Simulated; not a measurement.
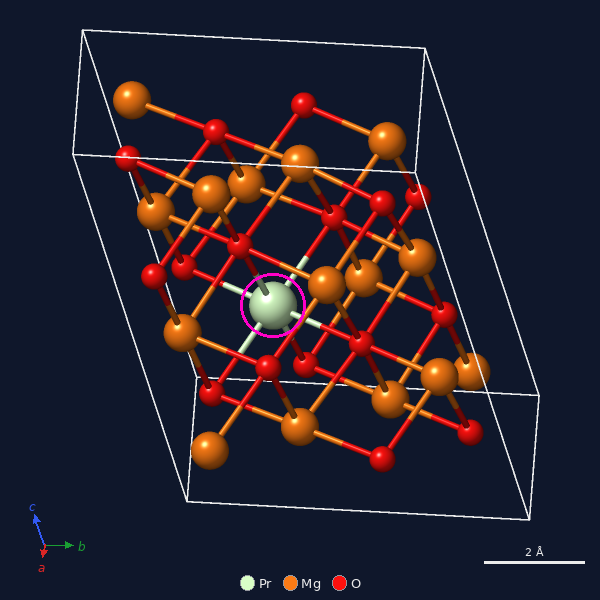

The image is a ball-and-stick drawing of a crystal, viewed from a general direction. The frame is the supercell; atoms at its boundary are shown with their periodic copies. The host is MgO, in a cell of 32 sites, and the cell carries a charge of +1. A ring marks the defect's site.

**What imperfection does the supercell contain?**

Praseodymium on a magnesium site (a substitutional impurity). It is bonded to six O in an octahedral arrangement at about 2.3 Å.

The atoms were relaxed in the host's cell with DFT PBE+U, scalar-relativistic, plane waves, PAW.

Run time: a run of the PBE+U relaxation behind this (32 atoms in its input) took 35 s of wall time on 8 threads of Arm Neoverse V2, with a peak memory of 1.9 GiB. The machine was shared, and the program was a development build.
